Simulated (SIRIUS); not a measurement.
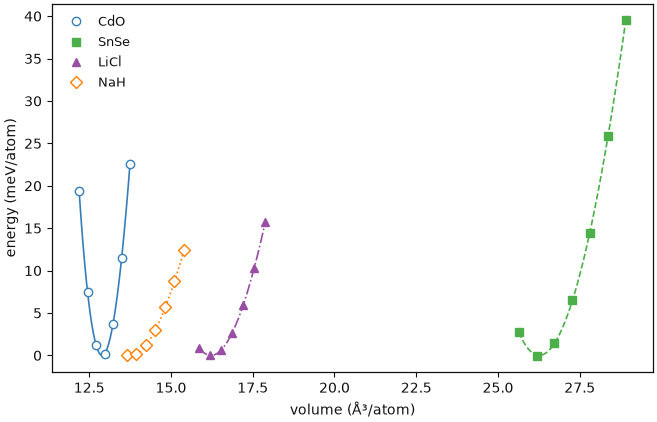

The figure shows the energy against volume, with one curve for each compound, for CdO, LiCl, NaH and SnSe (all in space group Fm-3m (No. 225)).

Method: all-electron LAPW DFT, no spin polarisation; energies at scaled volumes of the given cell, shape and fractions fixed, counted from the fit's minimum, third-order Birch-Murnaghan fit (SIRIUS 7.12.0). Level: PBEsol.

occupations Fermi–Dirac; smearing width 0.05 eV; potentials all electron FP LAPW.

Settings that differ: CdO: k mesh 10×10×10; SnSe: k mesh 8×8×8; LiCl: k mesh 9×9×9; NaH: k mesh 9×9×9.

Q: Order the curves by fitted equilibrium volume, smallest first.

A: CdO 12.895, NaH 13.782, LiCl 16.223, SnSe 26.260 Å³/atom.

Q: Order the curves by fitted bulk modulus, smallest first.

A: NaH 27.6, LiCl 35.2, SnSe 56.5, CdO 145.5 GPa.

Time and hardware: 4 timed runs behind this (PBEsol equation of state; inputs of 2 atoms) took 1.9 to 6.7 min of wall time each, on one thread of various Arm Neoverse and Intel Xeon processors. The hosts were shared, so the times are rough.
